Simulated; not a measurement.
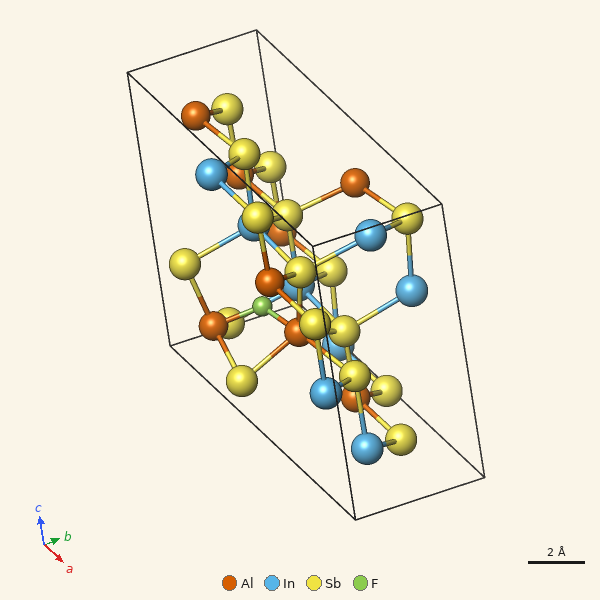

An orthographic ball-and-stick view of the structure, slightly off an axis. Lines trace the edges of the supercell. The host is AlInSb₂, in a cell of 32 sites, and the cell is neutral.

> What defect is present?

An interstitial fluorine atom. It is bonded to two Al in a bent arrangement at about 1.9 Å.

Level of theory and settings: unnamed code, DFT PBE, scalar-relativistic, plane waves, PAW, plane-wave cutoff 420 eV, a 2×2×2 grid in reciprocal space, Gaussian smearing of 0.02 eV, collinear spins.

> Is a magnetic moment found?

No net moment in this solution.

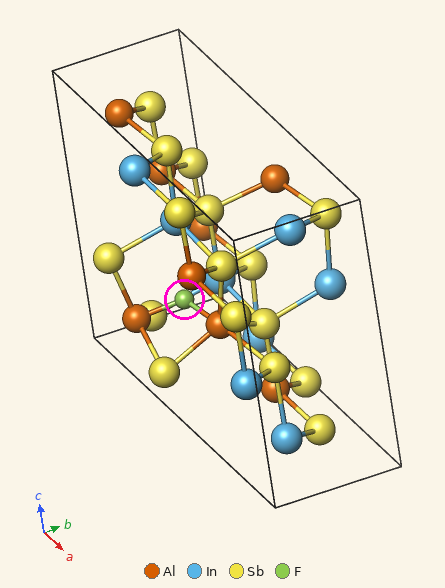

The same cell with a ring at the defect's site.

The atoms were relaxed in the host's cell with the program, DFT PBE, scalar-relativistic, plane waves, PAW.

Time and hardware: the PBE relaxation behind this (33 atoms in its input) took 12 min on 4 threads of Intel Xeon 6975P-C (Granite Rapids), with a peak memory of 4.8 GiB. The machine was shared with other jobs. The program was a development build.
